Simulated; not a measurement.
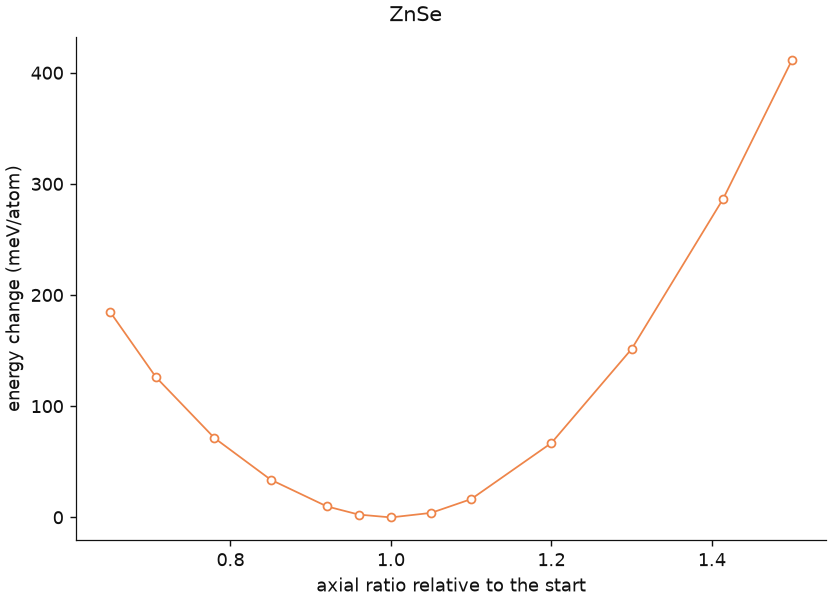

The figure shows the energy change against relative axial ratio for ZnSe, space group F-43m (No. 216).

The given structure:
```yaml
crystal:
  lattice:
    - [0.00000, 2.83380, 2.83380]
    - [2.83380, 0.00000, 2.83380]
    - [2.83380, 2.83380, 0.00000]
  atoms:
    - { symbol: Zn, position: [0.00000, 0.00000, 0.00000] }
    - { symbol: Se, position: [0.75000, 0.75000, 0.75000] }
```

How it was computed, with an electronic-structure code: deformation of a crystal at fixed volume, lengths along the axis scaled against those across it, fractional coordinates fixed, by plane-wave density functional theory with PAW datasets, free energies less that of the undisturbed cell, pressure positive in compression; scalar-relativistic. Level: PBE, no spin polarisation.

| setting | value |
| --- | --- |
| wave cutoff | 420 eV |
| k mesh | 10×10×10 |
| occupations | Gaussian |
| smearing width | 0.05 eV |
| k shift | (0, 0, 0) (mesh steps) |
| start | as given |
| path | tetragonal |
| axis direction | (0, 0, 1) (Cartesian unit vector) |

From this curve and the settings, what does the calculation give for the pressure and gap on the k mesh at the same points?

The pressure goes from −1.682 GPa at relative axial ratio 0.650 to 0.578 GPa at 1.500, not monotonically, with a high of 2.104 GPa at 1.000, and changes sign near 0.73. The gap on the k mesh is zero at relative axial ratio 1.414 and 1.500 and open elsewhere, at most 1.288 eV at 1.000.

```
axial ratio relative to the start  pressure (GPa)  gap on the k mesh (eV)
                            0.650          -1.682                   0.130
                            0.707          -0.467                   0.458
                            0.780           0.752                   0.733
                            0.850           1.528                   0.924
                            0.920           1.956                   1.094
                            0.960           2.069                   1.191
                            1.000           2.104                   1.288
                            1.050           2.057                   1.213
                            1.100           1.935                   1.108
                            1.200           1.550                   0.798
                            1.300           1.109                   0.339
                            1.414           0.723                   0.000
                            1.500           0.578                   0.000
```

Caveats: gap closes along the scan on a mesh chosen for the insulator; reference crystal is not relaxed.

Cost: 13 of the runs behind this (PBE single point; inputs of 2 atoms) took 3.2 to 5.7 s of wall time each (median 3.7 s), on one thread of Intel Xeon 6975P-C (Granite Rapids) or Intel Xeon Platinum 8259CL (Skylake/Cascade Lake). Launch command: `dft run input.yaml --threads 1 --pin off --max-ram 2560MiB --backend cpu --events-out ev --progress --plain --runs-dir out`. The hosts were shared, so the times are rough. The program was a development build.
